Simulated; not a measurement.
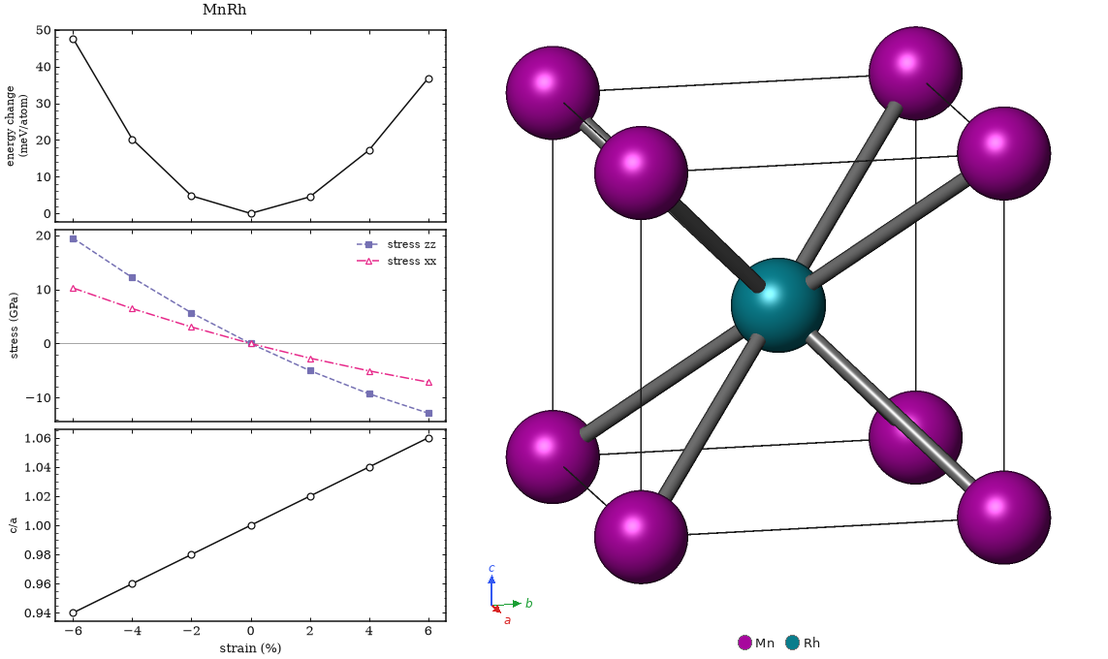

The figure shows the energy change, stress zz, c/a and stress xx against strain for MnRh, space group Pm-3m (No. 221). The cell is drawn beside the plot.

Cell as given: a = 3.033 Å, b = 3.033 Å, c = 3.033 Å, α = 90.00°, β = 90.00°, γ = 90.00°; 2 atoms.

Calculation: energy, stress and cell of a relaxed crystal along a series of strains, atoms and what the cell freedom names relaxed within the symmetry; stress is positive in compression; plane waves with PAW datasets, Γ-centred k mesh; energies extrapolated to zero smearing. Level: PBE, collinear spin. The state reached is ferromagnetic.

```
       setting                              value
   wave cutoff                             420 eV
        k mesh                           14×14×14
   occupations                           Gaussian
smearing width                             0.1 eV
   strain kind  stretch along c with a and b held
  cell freedom        cell held, only c stretched
```

The stress yy equals the stress xx.

### Does the undistorted structure sit at the bottom of the curve?

Yes: the energy rises on both sides of the starting structure, which is therefore a minimum along this path.

### How does the stress zz vary with strain?

It falls from 19.46 GPa at strain −6 % to −12.87 GPa at 6 %, and changes sign near 0 %.

The computed values:

```tsv
strain (%)	energy change (meV/atom)	stress zz (GPa)	c/a	stress xx (GPa)
-6	47.64	19.46	0.94	10.25
-4	20.23	12.18	0.96	6.45
-2	4.79	5.67	0.98	3.05
0	0.00	-0.01	1.00	-0.01
2	4.50	-5.01	1.02	-2.71
4	17.20	-9.30	1.04	-5.06
6	36.81	-12.87	1.06	-7.14
```

Run times: 7 timed runs behind this (PBE single point; inputs of 2 atoms) took 13 to 31 s of wall time each (median 29 s), on one thread (processor not recorded). The program was a development build.
